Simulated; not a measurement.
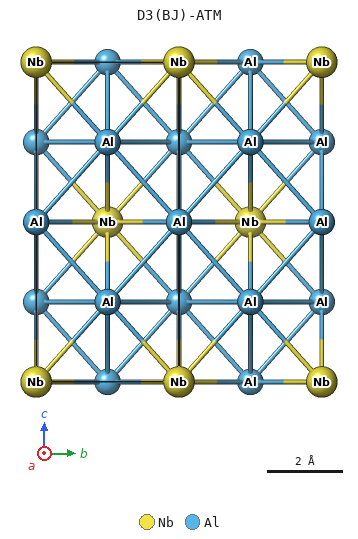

Crystalline NbAl₃ (set up in I4/mmm), relaxed (cell and atoms) with several dispersion corrections. The picture shows the result with D3(BJ)-ATM. Style: ball-and-stick. Shown: the conventional cell (2 times the calculation's cell), repeated 1 × 2 × 1 with one cell outlined, along the a axis. Lengths and directions refer to the drawn axes.

Computed with an electronic-structure code: PBE, built-in PAW. (plane-wave cutoff 420 eV; k-point mesh 10 × 10 × 10; occupations fermi-dirac; smearing width 0.05 eV; no spin polarisation; cell and atoms relaxed; force threshold 0.01 eV/Å)

```json
{"dispersion correction": "none", "volume (Å³/atom)": "?", "a (Å)": "?", "c (Å)": "?"}
{"dispersion correction": "D3(BJ)-ATM", "volume (Å³/atom)": "15.519", "a (Å)": "3.813", "c (Å)": "8.538"}
{"dispersion correction": "D3(BJ)", "volume (Å³/atom)": "15.435", "a (Å)": "3.807", "c (Å)": "8.522"}
{"dispersion correction": "D4", "volume (Å³/atom)": "15.583", "a (Å)": "3.818", "c (Å)": "8.551"}
```

Question: Estimate the missing row from the others, and compare with the calculation.

Answer: With none the volume is the largest of the series, above D4 (15.583). The calculation gives 16.019 Å³/atom (a = 3.852 Å, c = 8.636 Å). In order of volume: D3(BJ) < D3(BJ)-ATM < D4 < none; the spread is 3.8 %.

Each member starts from this one structure; whether another phase lies lower wasn't checked.

Time and hardware: 4 timed runs behind this (inputs of 4 atoms) took 7.6 to 10 s of wall time each, on 2 threads of Intel Xeon Platinum 8488C (Sapphire Rapids). Among them: PBE cell relaxation, 7.6 s; PBE+D3(BJ) cell relaxation, 9.6 s; PBE+D4 cell relaxation, 9.9 s. The times give a sense of scale, and aren't a controlled comparison. The hosts were shared, and the program was a development build.
